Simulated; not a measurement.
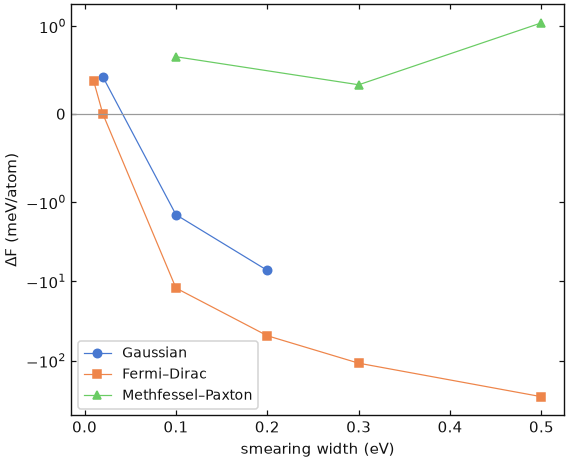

Free energy against smearing width for several smearing schemes.
ScTe (P6_3/mmc, 4 atoms in the cell); the program, DFT PBE, scalar-relativistic, plane waves, PAW; cutoff 420 eV, 12×12×6 k-mesh.
ΔF is counted from the tetrahedron result.

Question: Which schemes tolerate a large width?

Answer: Gaussian smearing: −7.2 meV/atom at 0.2 eV. Fermi–Dirac smearing: −280 meV/atom at 0.5 eV. Methfessel–Paxton smearing: 1.1 meV/atom at 0.5 eV. Plain smearing lowers the free energy by a term of second order in the width; Methfessel–Paxton and cold smearing are built to cancel that term.

Time and hardware: 12 timed runs behind this (PBE single point; inputs of 4 atoms) needed 5 to 6.6 s of wall time each (median 5.3 s), on 2 threads (processor not recorded). The program was a development build.
